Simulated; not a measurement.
**Run report: SnI$_{2}$, band-structure calculation**

The run: band-structure calculation of SnI$_{2}$ (P4₂/mnm, 6 atoms in the cell). Method and program: DFT, LDA, plane waves, PAW, no spin polarisation.

The structure derives from a Materials Project entry. The geometry comes from this level: r2SCAN. Figures and captions count atoms from 1; the log counts them from 0 in places.

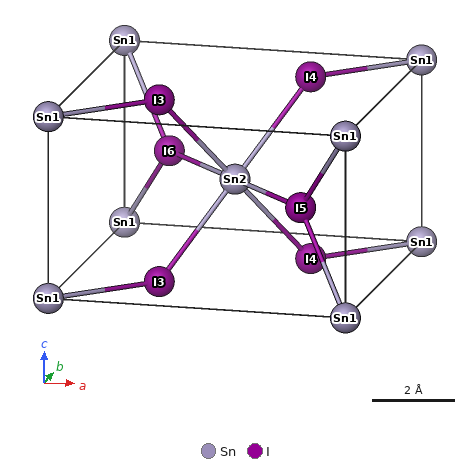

*The structure (ball-and-stick view of the cell of the calculation, seen slightly off an axis; atoms are numbered from 1 in the order of the input). An atom can appear more than once, as a periodic image.*

**Input file**
```yaml
crystal:
  lattice:
    - [7.5702055026, 0.0, 0.0]
    - [0.0, 7.5702055026, 0.0]
    - [0.0, 0.0, 4.6427241572]
  atoms:
    - { symbol: Sn, position: [0.0, 0.0, 0.0] }
    - { symbol: Sn, position: [0.5, 0.5, 0.5] }
    - { symbol: I, position: [0.2971198099, 0.2971198099, 0.0] }
    - { symbol: I, position: [0.7028801901, 0.7028801901, 0.0] }
    - { symbol: I, position: [0.7971198099, 0.2028801901, 0.5] }
    - { symbol: I, position: [0.2028801901, 0.7971198099, 0.5] }
kpoints:
  mp_grid: { grid: [4, 4, 6] }
  band_path:
    path:
      - [0.0, 0.0, 0.0]
      - [0.0, 0.5, 0.0]
      - [0.5, 0.5, 0.0]
      - [0.0, 0.0, 0.5]
      - [0.0, 0.5, 0.5]
      - [0.5, 0.5, 0.5]
      - [0.0, 0.0, 0.197917]
    npoints: 1
hamiltonian:
  xc: lda
scf:
  occupations: { method: fixed }
  n_extra_bands: 5
output:
  forces: true
  stress: true
  eigenvalues: true
  write_density: true
  write_potential: true
  elf: true
  volumetric_format: npy
```

Command:
```bash
dft run input.yaml --threads 4 --pin off --max-ram 5529MiB --backend cpu --events-out ev --progress --plain --runs-dir out
```

**The program's output**
```
scf.n_extra_bands = 5 over 48 filled bands (N_el = 96.0): the run solves 53 bands
Engine: dft, aarch64-unknown-linux-gnu
Pseudopotentials: kind: paw
Pseudopotential: Sn, paw, valence charge 14, recommended cutoff 420 eV (normal), Sn.paw
Pseudopotential: I, paw, valence charge 17, recommended cutoff 420 eV (normal), I.paw
Functional definition: SPW92
  exchange = slater_x
  correlation = pw_c
Crystal: 6 atoms, lattice volume = 266.065 Å³
Basis set: ecut = 420 eV, 5239 PW (Γ)
Bands: 53, of which v1, the nominal top of the filled ones, is band 48 counted from 1 (47 counted from 0)
Symmetry: 16 space group operations
Space group: P42/mnm (ITA 136), of the structure as read, at distance tolerance 6.4e-5 Å
k-points: 24 of 96
Non-local potential: Sn, projectors of the file, l = 0: 2, l = 1: 2, l = 2: 2, l = 3: 2
Non-local potential: I, projectors of the file, l = 0: 2, l = 1: 2, l = 2: 2, l = 3: 2
PAW form: soft (Blöchl's): semilocal exchange-correlation on the pseudo side does not see the compensation charge
PAW frozen core: Sn, regenerated for the run's functional, and the local potential with it (the file was generated under x = pbe(κ = 0.804, μ = 0.2195149727645171), c = pbe(β = 0.06672455060314922))
PAW frozen core: I, regenerated for the run's functional, and the local potential with it (the file was generated under x = pbe(κ = 0.804, μ = 0.2195149727645171), c = pbe(β = 0.06672455060314922))
PAW one-centre angular grid: Sn, 590 points (default); XC on 64 Gauss nodes
PAW one-centre angular grid: I, 590 points (default); XC on 64 Gauss nodes
Initial density: superposition of atomic densities (neutral atoms: chi_scale 0, normalization atom), corrected by the library's trained network
Initial wavefunctions: pseudopotential atomic-orbital guess
Functional: x = slater, c = lda
SCF iter   1: F=—  HF=-41184.903683 eV  |F-HF|=—  |Δ(HF+E_count)|=         —  Δρ=4.69e-3  dr2=5.13e-2  ethr=1.77e-3  ⟨swp⟩=5.1  Hψ=4658  notcnv=0  defer=63
preconditioner: auto → Resta (q_TF=auto, 2.302 Å⁻¹)  ε∞=4.4  [insulator: Δε(μ)=1.026 eV  Ē_g=7.432 eV  n_scr=62 (ndim 8)  ℏωp=13.7 eV  f_vac=0.176  ε∞_Penn≈4.4]
SCF iter   2: F=—  HF=-41184.888370 eV  |F-HF|=—  |Δ(HF+E_count)|=   1.53e-2  Δρ=2.39e-3  dr2=1.24e-2  ethr=5.34e-5  ⟨swp⟩=3.3  Hψ=2251  notcnv=0  defer=71
SCF iter   3: F=—  HF=-41184.885774 eV  |F-HF|=—  |Δ(HF+E_count)|=   2.60e-3  Δρ=3.38e-4  dr2=3.13e-4  ethr=1.29e-5  ⟨swp⟩=3.0  Hψ=2073  notcnv=0  defer=71
SCF iter   4: F=—  HF=-41184.885864 eV  |F-HF|=—  |Δ(HF+E_count)|=   9.01e-5  Δρ=8.59e-5  dr2=2.88e-5  ethr=3.26e-7  ⟨swp⟩=2.0  Hψ=2400  notcnv=0  defer=71
SCF iter   5: F=—  HF=-41184.885954 eV  |F-HF|=—  |Δ(HF+E_count)|=   8.94e-5  Δρ=3.28e-5  dr2=4.90e-6  ethr=3.00e-8  ⟨swp⟩=2.0  Hψ=2400  notcnv=0  defer=65
SCF iter   6: F=—  HF=-41184.885955 eV  |F-HF|=—  |Δ(HF+E_count)|=   1.09e-6  Δρ=8.61e-6  dr2=5.72e-7  ethr=5.10e-9  ⟨swp⟩=2.0  Hψ=2397  notcnv=0  defer=65
SCF iter   7: F=-41184.885955 eV  HF=-41184.885955 eV  |F-HF|=2.10e-8  |Δ(HF+E_count)|=   1.54e-7  Δρ=3.28e-6  dr2=4.64e-8  ethr=1.04e-10  ⟨swp⟩=18.0  Hψ=10993  notcnv=0
SCF 1 converged in 7 iterations: F = -41184.885955 eV  dr2 = 4.64e-8
  greatest PAW one-centre occupation: 1.000 electrons in one spin orbital (limit 2), on the I atom at site 5 (counted from 0), in its partial waves of l = 2
```

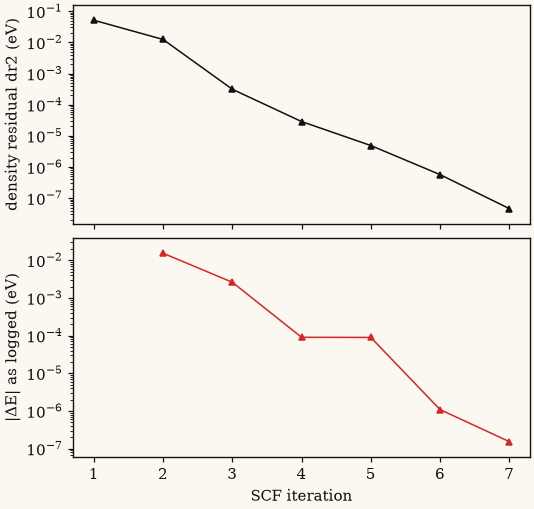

*Convergence of the self-consistent field: density residual dr2 and size of the energy change against the SCF iteration.*

The residual falls at every step.

```
NSCF: frozen V_eff on 7 k-points
SCF converged after 7 iterations
Free energy (F): -41184.885955 eV
Harris-Foulkes:  -41184.885955 eV  (|F-HF|=2.10e-8)
Internal energy: -41184.885955 eV  (E = F + TS)
E sigma→0 (E₀):  -41184.885955 eV
Fermi energy:    4.325809 eV
--- Per-component energies (eV) ---
  E_band       = -1957.136939
  E_kinetic    = 1127.062956
  E_local      = -11309.433426  (includes V_loc(G=0)·N_el)
  E_nonlocal   = -401.452677
  E_hartree    = 5854.037622
  E_xc         = -1266.517910
  E_vxc        = -709.969740  (∫ρ·V_xc dr)
  E_paw        = -26618.851213  (= ΣΔE_a)
  E_vpaw       = -2371.425001  (= ΣTr[D̂ρ^β])
  E_aug_tail   = 0.000189  (compensation charges beyond the density's cutoff)
  E_ewald      = -8573.706153
  E_core_change = 3.974657  (= ΣΔE_core)
  E_smearing   = -0.000000  (= −TS)
  E_closure    = 0.000000  (closes the sum)
  Σ components = -41184.885955   (vs F -41184.885955, Δ=0.00e0)
--- Forces (eV/Å), atoms counted from 1 ---
  atom   1  Sn     0.00000000    -0.00000000     0.00000000
  atom   2  Sn     0.00000000     0.00000000     0.00000000
  atom   3  I      0.04956880     0.04956880     0.00000000
  atom   4  I     -0.04956880    -0.04956880     0.00000000
  atom   5  I      0.04956880    -0.04956880     0.00000000
  atom   6  I     -0.04956880     0.04956880     0.00000000
  max |Σ_I F_I| component: 2.78e-17 eV/Å
--- Stress (GPa, compression-positive) ---
       -1.803847       0.000000       0.000000
        0.000000      -1.803847       0.000000
        0.000000       0.000000      -1.969942
  P = ⅓ Tr σ = -1.8592 GPa (-18.592 kbar)
--- Band table (eV; the first three rows and the last of 24) ---
  k-point 0: bands = ["-40.1081", "-40.1080", "-40.1079", "-40.1079", "-40.1045", "-40.1043", "-40.1043", "-40.1042", "-40.0259", "-40.0258", "-40.0258", "-40.0255", "-39.9859", "-39.9857", "-39.9857", "-39.9856", "-39.9709", "-39.9709", "-39.9709", "-39.9709", "-16.9642", "-16.9607", "-16.9509", "-16.9509", "-16.9443", "-16.9440", "-16.9440", "-16.9438", "-16.9423", "-16.9423", "-8.3257", "-7.7859", "-7.7859", "-7.6431", "-3.1231", "-1.1646", "0.9447", "0.9447", "1.5695", "1.7973", "2.4223", "2.5605", "2.7920", "2.7920", "3.1934", "3.1934", "3.6001", "4.0933", "5.6275", "5.6275", "6.2601", "7.9289", "7.9289"]
  k-point 1: bands = ["-40.1080", "-40.1080", "-40.1078", "-40.1078", "-40.1045", "-40.1043", "-40.1043", "-40.1042", "-40.0258", "-40.0257", "-40.0257", "-40.0256", "-39.9858", "-39.9857", "-39.9857", "-39.9856", "-39.9709", "-39.9709", "-39.9709", "-39.9709", "-16.9632", "-16.9600", "-16.9523", "-16.9523", "-16.9443", "-16.9439", "-16.9430", "-16.9429", "-16.9427", "-16.9427", "-8.2497", "-7.7532", "-7.7532", "-7.6437", "-3.0920", "-1.4176", "1.0494", "1.0494", "1.2574", "1.7661", "1.9130", "2.2109", "2.2109", "3.1239", "3.1619", "3.1619", "3.4880", "4.3258", "6.2244", "6.2244", "6.3116", "7.7693", "8.0247"]
  k-point 2: bands = ["-40.1080", "-40.1080", "-40.1078", "-40.1078", "-40.1044", "-40.1043", "-40.1043", "-40.1043", "-40.0258", "-40.0257", "-40.0257", "-40.0256", "-39.9858", "-39.9857", "-39.9857", "-39.9857", "-39.9709", "-39.9709", "-39.9708", "-39.9708", "-16.9611", "-16.9592", "-16.9552", "-16.9552", "-16.9441", "-16.9439", "-16.9433", "-16.9433", "-16.9410", "-16.9410", "-8.0539", "-7.6860", "-7.6860", "-7.6852", "-2.9608", "-2.0273", "0.9551", "1.2134", "1.2134", "1.3515", "1.5626", "1.5626", "2.2375", "2.9489", "2.9489", "3.1616", "3.2379", "4.0995", "6.9210", "6.9709", "6.9709", "7.8996", "8.0504"]
  k-point 23: bands = ["-40.1080", "-40.1080", "-40.1078", "-40.1078", "-40.1044", "-40.1044", "-40.1043", "-40.1043", "-40.0257", "-40.0257", "-40.0257", "-40.0257", "-39.9857", "-39.9857", "-39.9857", "-39.9857", "-39.9709", "-39.9709", "-39.9708", "-39.9708", "-16.9595", "-16.9595", "-16.9566", "-16.9566", "-16.9440", "-16.9440", "-16.9436", "-16.9436", "-16.9399", "-16.9399", "-7.8139", "-7.8139", "-7.6633", "-7.6633", "-2.6903", "-2.6903", "0.8162", "0.8162", "1.4030", "1.4030", "1.6464", "1.6464", "3.0022", "3.0022", "3.0096", "3.0096", "3.1403", "3.1403", "7.2044", "7.2044", "7.2315", "7.2315", "7.9043"]
```

**File rho_z.tsv**
```
# z_ang	rho[e/angstrom^3]
# format = dft-planar-average/11
# lattice	7.570205503	0.000000000	0.000000000
# lattice	0.000000000	7.570205503	0.000000000
# lattice	0.000000000	0.000000000	4.642724157
# sites	6
# site	50	0.000000000	0.000000000	0.000000000
# site	50	3.785102751	3.785102751	2.321362079
# site	53	2.249258020	2.249258020	0.000000000
# site	53	5.320947483	5.320947483	0.000000000
# site	53	6.034360771	1.535844731	2.321362079
# site	53	1.535844731	6.034360771	2.321362079
0.000000	8.010759e-1
0.145085	7.409145e-1
0.290170	5.862410e-1
0.435255	4.020666e-1
0.580341	2.578878e-1
0.725426	1.795545e-1
0.870511	1.415831e-1
1.015596	1.207191e-1
1.160681	1.140099e-1
1.305766	1.207191e-1
1.450851	1.415831e-1
1.595936	1.795545e-1
1.741022	2.578878e-1
1.886107	4.020666e-1
2.031192	5.862410e-1
2.176277	7.409145e-1
2.321362	8.010759e-1
2.466447	7.409145e-1
2.611532	5.862410e-1
2.756617	4.020666e-1
2.901703	2.578878e-1
3.046788	1.795545e-1
3.191873	1.415831e-1
3.336958	1.207191e-1
3.482043	1.140099e-1
3.627128	1.207191e-1
3.772213	1.415831e-1
3.917299	1.795545e-1
4.062384	2.578878e-1
4.207469	4.020666e-1
4.352554	5.862410e-1
4.497639	7.409145e-1
```

**File v_z.tsv**
```
# z_ang	v_es[eV]	v_tot[eV]
# format = dft-planar-average/11
# xc	lda
# density_cutoff_ev	1680
# datasets	Sn=:simpson_from_first_knot:soft:shift=-1220914	I=:simpson_from_first_knot:soft:shift=-2678021
# lattice	7.570205503	0.000000000	0.000000000
# lattice	0.000000000	7.570205503	0.000000000
# lattice	0.000000000	0.000000000	4.642724157
# sites	6
# site	50	0.000000000	0.000000000	0.000000000
# site	50	3.785102751	3.785102751	2.321362079
# site	53	2.249258020	2.249258020	0.000000000
# site	53	5.320947483	5.320947483	0.000000000
# site	53	6.034360771	1.535844731	2.321362079
# site	53	1.535844731	6.034360771	2.321362079
0.000000	5.444888e0	-3.566453e0
0.145085	5.313047e0	-3.635380e0
0.290170	5.017773e0	-3.747839e0
0.435255	4.793623e0	-3.696103e0
0.580341	4.871066e0	-3.303685e0
0.725426	5.348586e0	-2.536141e0
0.870511	6.106137e0	-1.558837e0
1.015596	6.803488e0	-7.276082e-1
1.160681	7.082584e0	-4.033522e-1
1.305766	6.803488e0	-7.276082e-1
1.450851	6.106137e0	-1.558837e0
1.595936	5.348586e0	-2.536141e0
1.741022	4.871066e0	-3.303685e0
1.886107	4.793623e0	-3.696103e0
2.031192	5.017773e0	-3.747839e0
2.176277	5.313047e0	-3.635380e0
2.321362	5.444888e0	-3.566453e0
2.466447	5.313047e0	-3.635380e0
2.611532	5.017773e0	-3.747839e0
2.756617	4.793623e0	-3.696103e0
2.901703	4.871066e0	-3.303685e0
3.046788	5.348586e0	-2.536141e0
3.191873	6.106137e0	-1.558837e0
3.336958	6.803488e0	-7.276082e-1
3.482043	7.082584e0	-4.033522e-1
3.627128	6.803488e0	-7.276082e-1
3.772213	6.106137e0	-1.558837e0
3.917299	5.348586e0	-2.536141e0
4.062384	4.871066e0	-3.303685e0
4.207469	4.793623e0	-3.696103e0
4.352554	5.017773e0	-3.747839e0
4.497639	5.313047e0	-3.635380e0
```

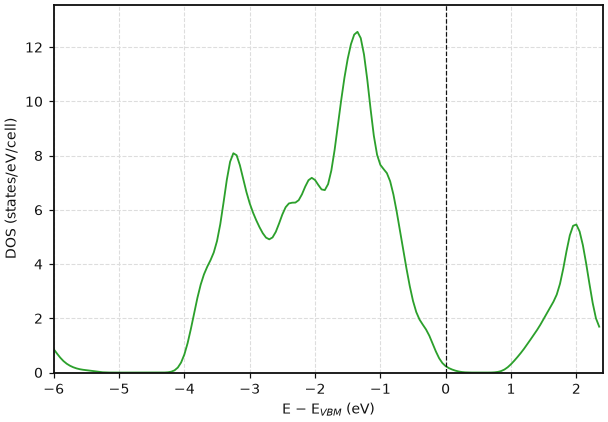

*Density of states (the curve is built from the levels of the k mesh with Gaussians 0.3 eV wide, which also blur the band edges), with energies from the valence-band top.*

There is a gap of 1.08 eV on the k-point mesh. The curves stop near 2.4 eV above the Fermi level, where the computed bands end. Small ripples come from the finite k-point mesh.

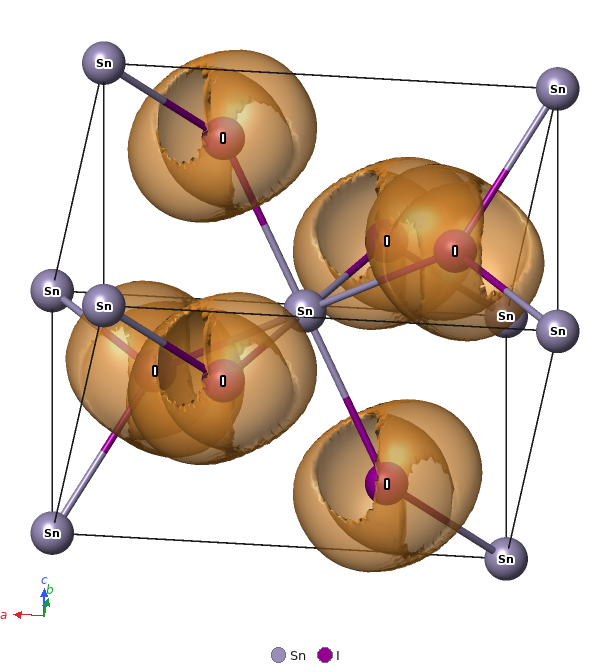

*Isosurface of the ELF at 0.7 (orange), seen at an oblique angle. Only the valence region is drawn (cores and ρ < 0.01 e/Å³ removed). Sticks mark near contacts. The outline is the cell set on symmetry axes.*

Profiles from the grid: Sn–I (3.18 Å): the ELF peaks at about 0.70 in the valence shell of I, 1.2 Å from its nucleus, and drops to about 0.30 between the two atoms. Core electrons are frozen (PAW), so the fields are smoothed inside the atomic spheres.

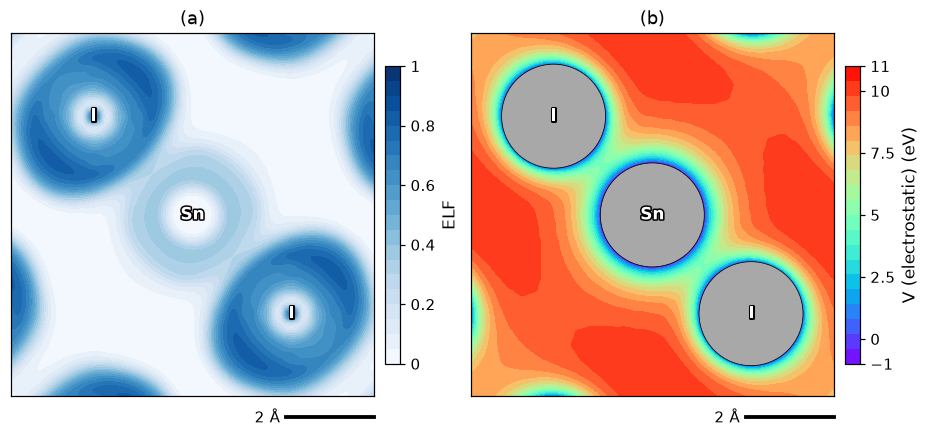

*(a) ELF; (b) electrostatic potential energy of an electron on the (001) plane of the conventional cell. Grey discs, where drawn, cover atomic cores.*

Sn–I (3.18 Å): the ELF peaks at about 0.70 in the valence shell of I, 1.2 Å from its nucleus, and drops to about 0.30 between the two atoms. Outside the cores the potential energy rises away from the atoms and is highest about 2.7 Å from the nearest atoms; outside the discs it spans about 11 eV, and its zero is arbitrary.

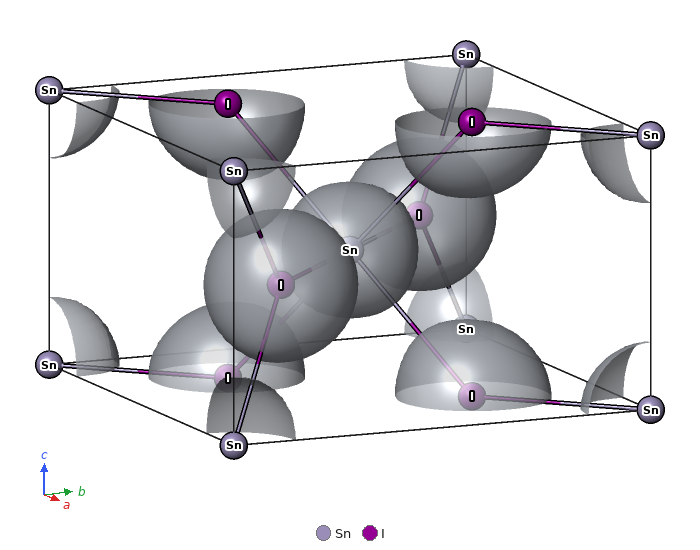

*Isosurface of the valence pseudo-density at 0.3 e/Å³ (grey), seen slightly off an axis. Sticks mark near contacts. The outline is the cell set on symmetry axes.*

At this value the density breaks into separate islands; it holds about 85 % of the electrons treated as valence (semicore included). It is pinched off along the Sn–I (3.18 Å) contacts. On the grid the lowest density along these lines, outside the cores, is 0.2 e/Å³ (Sn–I, 3.18 Å).

**Key numbers**

| quantity | value |
| --- | --- |
| outcome | converged |
| space group (tolerance 0.01 Å) | P4₂/mnm (136) |
| electrons treated | 96 |
| free energy | −41184.8860 eV |
| Fermi energy | 4.326 eV |
| gap on the k-point mesh | 1.08 eV |
| pressure | −1.86 GPa |
| largest force (length of the vector) | 0.070 eV/Å |
| hardware | 4 threads of Arm Neoverse V1, 24 GiB of memory available, shared host |
| wall time | 8.4 s (CPU time 32 s) |
| peak memory | 0.76 GiB |

**Remarks**

Spin-orbit coupling is left out, which matters for I.
